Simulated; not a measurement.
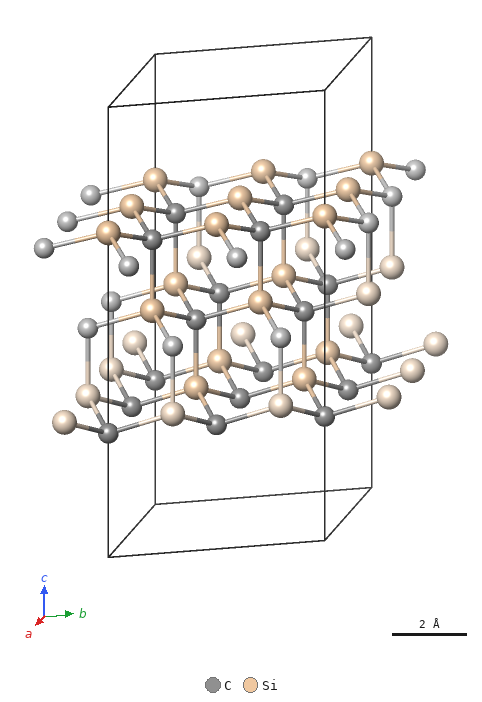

*The input geometry (ball-and-stick view of the cell of the calculation, with the vacuum cut short, seen slightly off an axis; neighbours outside the cell are drawn fainter). An atom can appear more than once, as a periodic image.*

Near neighbours in the periodic cell (some may lie outside the picture): C has 3 Si at 1.90 Å; Si has 4 C at 1.88 to 1.98 Å; C has 4 Si at 1.86 to 1.98 Å; Si has 3 C at 1.86 Å.

Single-point calculation, with input and output: SiC (part 1 of 2)

System: SiC (slab, 24 atoms in the cell).
Method: DFT PBE, scalar-relativistic, plane waves, PAW, PAW set soft_1, no spin polarisation.

The structure derives from an entry of the Crystallography Open Database. Figures and captions count atoms from 1; the log counts them from 0 in places.

**Input**
```yaml
crystal:
  lattice:
    - [6.1934779796, 0.0, 0.0]
    - [-3.0967389898, 5.3637092681, 0.0]
    - [0.0, 0.0, 23.6133596715]
  atoms:
    - { symbol: C, position: [0.0, 0.0, 0.1693956326] }
    - { symbol: C, position: [0.0, 0.5, 0.1693956326] }
    - { symbol: C, position: [0.5, 0.0, 0.1693956326] }
    - { symbol: C, position: [0.5, 0.5, 0.1693956326] }
    - { symbol: Si, position: [0.1666666667, 0.3333333333, 0.1961651906] }
    - { symbol: Si, position: [0.1666666667, 0.8333333333, 0.1961651906] }
    - { symbol: Si, position: [0.6666666667, 0.3333333333, 0.1961651906] }
    - { symbol: Si, position: [0.6666666667, 0.8333333333, 0.1961651906] }
    - { symbol: C, position: [0.1666666667, 0.3333333333, 0.2764738643] }
    - { symbol: C, position: [0.1666666667, 0.8333333333, 0.2764738643] }
    - { symbol: C, position: [0.6666666667, 0.3333333333, 0.2764738643] }
    - { symbol: C, position: [0.6666666667, 0.8333333333, 0.2764738643] }
    - { symbol: Si, position: [0.3333333333, 0.1666666667, 0.3012081896] }
    - { symbol: Si, position: [0.3333333333, 0.6666666667, 0.3012081896] }
    - { symbol: Si, position: [0.8333333333, 0.1666666667, 0.3012081896] }
    - { symbol: Si, position: [0.8333333333, 0.6666666667, 0.3012081896] }
    - { symbol: C, position: [0.3333333333, 0.1666666667, 0.3851557565] }
    - { symbol: C, position: [0.3333333333, 0.6666666667, 0.3851557565] }
    - { symbol: C, position: [0.8333333333, 0.1666666667, 0.3851557565] }
    - { symbol: C, position: [0.8333333333, 0.6666666667, 0.3851557565] }
    - { symbol: Si, position: [0.0, 0.0, 0.4071152858] }
    - { symbol: Si, position: [0.0, 0.5, 0.4071152858] }
    - { symbol: Si, position: [0.5, 0.0, 0.4071152858] }
    - { symbol: Si, position: [0.5, 0.5, 0.4071152858] }
basis:
  ecutwfc: 420
kpoints:
  mp_grid: { grid: [6, 6, 1] }
hamiltonian:
  xc: pbe
  pseudopotentials: { kind: paw, paw: { folder: soft_1 } }
scf:
  occupations: { method: gaussian, width: 0.05 }
output:
  forces: true
  eigenvalues: true
  write_density: true
  write_potential: true
  elf: true
  volumetric_format: npy
efield:
  axis: 3
  dipole_correction: true
  ramp_width: 0.04
```

Run on 2 threads of Arm Neoverse V2, 24 GiB of memory available, shared host.

Run as:
```bash
dft run input.yaml --threads 2 --pin off --max-ram 6144MiB --backend cpu --events-out ev --progress --plain --runs-dir out
```

**Log**
```
Engine: dft, aarch64-unknown-linux-gnu
Pseudopotentials: kind: paw
Pseudopotential: C, paw, valence charge 4, recommended cutoff 420 eV (normal), [file]
Pseudopotential: Si, paw, valence charge 4, recommended cutoff 420 eV (normal), [file]
Functional definition: PBE
  parameter kappa = 0.804
  parameter beta = 0.06672455060314922
  exchange = pbe_x(kappa = kappa, mu = beta*pi^2/3)
  correlation = pbe_c(beta = beta)
Crystal: 24 atoms, lattice volume = 784.436 Å³
Basis set: ecut = 420 eV, 15373 PW (Γ), exchange–correlation on 90×90×320 points (8 copies of the dense FFT grid, shifted against one another)
Bands: 72, of which v1, the nominal top of the filled ones, is band 48 counted from 1 (47 counted from 0)
Symmetry: 24 space group operations
Space group: P3m1 (ITA 156), of the structure as read, at distance tolerance 9.2e-5 Å
k-points: 7 of 36 (time reversal used)
Non-local potential: C, projectors of the file, l = 0: 2, l = 1: 2, l = 2: 1
Non-local potential: Si, projectors of the file, l = 0: 2, l = 1: 2, l = 2: 1
PAW form: soft (Blöchl's): semilocal exchange-correlation on the pseudo side does not see the compensation charge
PAW one-centre angular grid: C, 110 points (default); XC on 64 Gauss nodes
PAW one-centre angular grid: Si, 110 points (default); XC on 64 Gauss nodes
Initial density: superposition of atomic densities (neutral atoms: chi_scale 0, normalization atom)
Initial wavefunctions: pseudopotential atomic-orbital guess
Functional: x = pbe(κ = 0.804, μ = 0.2195149727645171), c = pbe(β = 0.06672455060314922)
SCF iter   1: F=—  HF=-10658.747832 eV  |F-HF|=—  |Δ(HF+E_count)|=         —  Δρ=8.92e-2  dr2=2.08e2  ethr=3.10e-3  p=0.000 e·Å  D=5.84e-8 V/Å  ΔV_dip=-0.00 eV  dr2_dipole=5.87e1  V_vac-E_F(+/−)=7.99/7.99 eV  ⟨swp⟩=9.3  Hψ=3143  notcnv=0  defer=50
efield: sawtooth ramp at fractional position 0.7683 (placed from the atoms, in the widest stretch of the axis that holds none; the zero of the levels goes with the place), width 0.0400; the density the first Hamiltonian is built on has a dipole p = 0.000 e·Å; the dipole correction subtracts the counter field D = 5.84e-8 V/Å, which shifts the + side's vacuum level by -0.00 eV against the − side's; the planar-averaged density in the ramp window peaks in size at 1.3e-7 e/Å³
preconditioner: auto → Resta (q_TF=auto, 1.922 Å⁻¹)  ε∞=2.2  [insulator: Δε(μ)=2.347 eV  Ē_g=11.907 eV  σ=0.050 eV  W_gap=1.00  n_scr=80 (ndim 8)  ℏωp=13.0 eV  f_vac=0.582  D(μ)=0.00/eV (n_scr^D=0)  ε∞_Penn≈2.2  vacuum switching on, ρ_ref=1.0e-2 e/Å³]
SCF iter   2: F=—  HF=-11045.303491 eV  |F-HF|=—  |Δ(HF+E_count)|=    3.87e2  Δρ=2.00e-1  dr2=1.28e4  ethr=3.10e-3  p=5.343 e·Å  D=1.23e0 V/Å  ΔV_dip=-29.10 eV  dr2_dipole=9.28e3  V_vac-E_F(+/−)=-5.81/23.29 eV  ⟨swp⟩=29.3  Hψ=9243  notcnv=0  defer=122  recentre
preconditioner: auto → LDOS  [insulator: Δε(μ)=0.100 eV  Ē_g=13.417 eV  σ=0.050 eV  W_gap=0.84  n_scr=80 (ndim 8)  ℏωp=12.8 eV  f_vac=0.594  D(μ)=4.18/eV (n_scr^D=6)  ε∞_Penn≈1.9  β→1.0]
SCF iter   3: F=—  HF=-10649.517188 eV  |F-HF|=—  |Δ(HF+E_count)|=    3.96e2  Δρ=7.41e-2  dr2=1.71e2  ethr=3.10e-3  p=0.057 e·Å  D=1.32e-2 V/Å  ΔV_dip=-0.31 eV  dr2_dipole=5.29e1  V_vac-E_F(+/−)=7.76/8.06 eV  ⟨swp⟩=12.4  Hψ=4024  notcnv=1  defer=117
SCF iter   4: F=—  HF=-10638.255601 eV  |F-HF|=—  |Δ(HF+E_count)|=    1.13e1  Δρ=5.39e-2  dr2=1.35e2  ethr=3.10e-3  p=-0.067 e·Å  D=-1.55e-2 V/Å  ΔV_dip=0.37 eV  dr2_dipole=4.30e1  V_vac-E_F(+/−)=9.32/8.97 eV  ⟨swp⟩=6.3  Hψ=1170  notcnv=0  defer=129
SCF iter   5: F=—  HF=-10634.463384 eV  |F-HF|=—  |Δ(HF+E_count)|=    3.79e0  Δρ=4.14e-2  dr2=1.36e2  ethr=3.10e-3  p=0.282 e·Å  D=6.51e-2 V/Å  ΔV_dip=-1.54 eV  dr2_dipole=5.21e1  V_vac-E_F(+/−)=6.73/8.26 eV  ⟨swp⟩=7.0  Hψ=1405  notcnv=0  defer=103
SCF iter   6: F=—  HF=-10631.600454 eV  |F-HF|=—  |Δ(HF+E_count)|=    2.86e0  Δρ=2.24e-2  dr2=6.62e1  ethr=3.10e-3  p=0.950 e·Å  D=2.19e-1 V/Å  ΔV_dip=-5.18 eV  dr2_dipole=2.46e1  V_vac-E_F(+/−)=1.30/6.43 eV  ⟨swp⟩=6.6  Hψ=1131  notcnv=0  defer=108
SCF iter   7: F=—  HF=-10630.948271 eV  |F-HF|=—  |Δ(HF+E_count)|=   6.52e-1  Δρ=1.90e-2  dr2=4.99e1  ethr=3.10e-3  p=0.883 e·Å  D=2.04e-1 V/Å  ΔV_dip=-4.81 eV  dr2_dipole=1.88e1  V_vac-E_F(+/−)=1.57/6.35 eV  ⟨swp⟩=2.3  Hψ=590  notcnv=0  defer=105
SCF iter   8: F=—  HF=-10630.109899 eV  |F-HF|=—  |Δ(HF+E_count)|=   8.38e-1  Δρ=2.39e-3  dr2=1.36e-1  ethr=3.10e-3  p=0.766 e·Å  D=1.77e-1 V/Å  ΔV_dip=-4.17 eV  dr2_dipole=9.93e-2  V_vac-E_F(+/−)=2.41/6.57 eV  ⟨swp⟩=2.9  Hψ=433  notcnv=0  defer=105
SCF iter   9: F=—  HF=-10630.097027 eV  |F-HF|=—  |Δ(HF+E_count)|=   1.29e-2  Δρ=2.20e-3  dr2=1.09e0  ethr=1.42e-4  p=0.724 e·Å  D=1.67e-1 V/Å  ΔV_dip=-3.94 eV  dr2_dipole=6.60e-1  V_vac-E_F(+/−)=2.64/6.57 eV  ⟨swp⟩=5.0  Hψ=1073  notcnv=0  defer=123
SCF iter  10: F=—  HF=-10630.077517 eV  |F-HF|=—  |Δ(HF+E_count)|=   1.95e-2  Δρ=3.56e-3  dr2=2.02e0  ethr=1.42e-4  p=0.557 e·Å  D=1.28e-1 V/Å  ΔV_dip=-3.03 eV  dr2_dipole=9.51e-1  V_vac-E_F(+/−)=3.61/6.64 eV  ⟨swp⟩=2.9  Hψ=495  notcnv=0  defer=122
SCF iter  11: F=—  HF=-10630.054228 eV  |F-HF|=—  |Δ(HF+E_count)|=   2.33e-2  Δρ=1.01e-3  dr2=9.80e-2  ethr=1.42e-4  p=0.472 e·Å  D=1.09e-1 V/Å  ΔV_dip=-2.57 eV  dr2_dipole=3.53e-2  V_vac-E_F(+/−)=4.02/6.59 eV  ⟨swp⟩=2.3  Hψ=432  notcnv=0  defer=122
SCF iter  12: F=—  HF=-10630.052942 eV  |F-HF|=—  |Δ(HF+E_count)|=   1.29e-3  Δρ=1.63e-4  dr2=1.13e-3  ethr=1.02e-4  p=0.463 e·Å  D=1.07e-1 V/Å  ΔV_dip=-2.52 eV  dr2_dipole=5.15e-4  V_vac-E_F(+/−)=4.07/6.59 eV  ⟨swp⟩=1.4  Hψ=390  notcnv=0  defer=122
SCF iter  13: F=—  HF=-10630.053101 eV  |F-HF|=—  |Δ(HF+E_count)|=   1.59e-4  Δρ=5.79e-5  dr2=1.54e-4  ethr=1.17e-6  p=0.460 e·Å  D=1.06e-1 V/Å  ΔV_dip=-2.50 eV  dr2_dipole=3.39e-5  V_vac-E_F(+/−)=4.08/6.59 eV  ⟨swp⟩=2.6  Hψ=626  notcnv=0  defer=122
SCF iter  14: F=—  HF=-10630.053103 eV  |F-HF|=—  |Δ(HF+E_count)|=   1.32e-6  Δρ=6.49e-5  dr2=2.55e-4  ethr=1.60e-7  p=0.461 e·Å  D=1.06e-1 V/Å  ΔV_dip=-2.51 eV  dr2_dipole=1.10e-4  V_vac-E_F(+/−)=4.08/6.59 eV  ⟨swp⟩=2.3  Hψ=647  notcnv=0  defer=122
SCF iter  15: F=—  HF=-10630.053108 eV  |F-HF|=—  |Δ(HF+E_count)|=   5.73e-6  Δρ=6.08e-5  dr2=4.27e-4  ethr=1.60e-7  p=0.461 e·Å  D=1.06e-1 V/Å  ΔV_dip=-2.51 eV  dr2_dipole=1.91e-4  V_vac-E_F(+/−)=4.08/6.59 eV  ⟨swp⟩=1.0  Hψ=378  notcnv=0  defer=122
SCF iter  16: F=—  HF=-10630.053092 eV  |F-HF|=—  |Δ(HF+E_count)|=   1.62e-5  Δρ=1.52e-5  dr2=1.69e-5  ethr=1.60e-7  p=0.460 e·Å  D=1.06e-1 V/Å  ΔV_dip=-2.51 eV  dr2_dipole=7.19e-6  V_vac-E_F(+/−)=4.08/6.59 eV  ⟨swp⟩=1.1  Hψ=380  notcnv=0  defer=122
SCF iter  17: F=—  HF=-10630.052679 eV  |F-HF|=—  |Δ(HF+E_count)|=   4.14e-4  Δρ=3.81e-6  dr2=2.38e-7  ethr=1.76e-8  p=0.460 e·Å  D=1.06e-1 V/Å  ΔV_dip=-2.51 eV  dr2_dipole=7.49e-8  V_vac-E_F(+/−)=4.08/6.59 eV  ⟨swp⟩=2.3  Hψ=805  notcnv=0  defer=122
SCF iter  18: F=-10630.052679 eV  HF=-10630.052679 eV  |F-HF|=9.33e-9  |Δ(HF+E_count)|=   7.25e-8  Δρ=1.40e-6  dr2=2.60e-8  ethr=1.04e-10  p=0.460 e·Å  D=1.06e-1 V/Å  ΔV_dip=-2.50 eV  dr2_dipole=4.05e-10  V_vac-E_F(+/−)=4.08/6.58 eV  ⟨swp⟩=40.9  Hψ=7789  notcnv=0
SCF 1 converged in 18 iterations: F = -10630.052679 eV  dr2 = 2.60e-8
  greatest PAW one-centre occupation: 0.665 electrons in one spin orbital (limit 2), on the C atom at site 3 (counted from 0), in its partial waves of l = 0
```

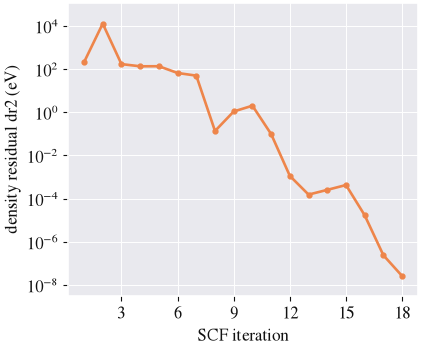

*Convergence of the self-consistent field: density residual dr2 against the SCF iteration.*

The residual falls unevenly and jumps up by a factor of two or more 2 times on the way down.

```
SCF converged after 18 iterations
Free energy (F): -10630.052679 eV
Harris-Foulkes:  -10630.052679 eV  (|F-HF|=9.33e-9)
Internal energy: -10630.047306 eV  (E = F + TS)
E sigma→0 (E₀):  -10630.049993 eV
Entropy (-TS):   -0.005372 eV (-0.224 meV/atom)
Fermi energy:    -0.331922 eV
Dipole field:    D = 0.106057 V/Å  (p = 0.459763 e·Å, saw-weighted, corrected)
Work function:   Φ+ = 4.0804 eV   Φ− = 6.5848 eV
Levels:          The Fermi level and band energies are counted from a zero that moves with the ramp; work functions are not
--- Per-component energies (eV) ---
  E_band       = -654.984938
  E_kinetic    = 1557.047541
  E_local      = -47771.896695  (includes V_loc(G=0)·N_el)
  E_nonlocal   = 548.100715
  E_hartree    = 23200.211177
  E_xc         = -1250.052162
  E_vxc        = -1279.840014  (∫ρ·V_xc dr)
  E_paw        = -7336.086497  (= ΣΔE_a)
  E_vpaw       = -108.614894  (= ΣTr[D̂ρ^β])
  E_aug_tail   = 0.000625  (compensation charges beyond the density's cutoff)
  E_efield     = 0.024380  (sawtooth field / dipole correction)
  E_vefield    = -0.190902  (∫n·V_field dr)
  E_ewald      = 20422.603609
  E_smearing   = -0.005372  (= −TS)
  E_closure    = 0.000000  (closes the sum)
  Σ components = -10630.052679   (vs F -10630.052679, Δ=0.00e0)
```
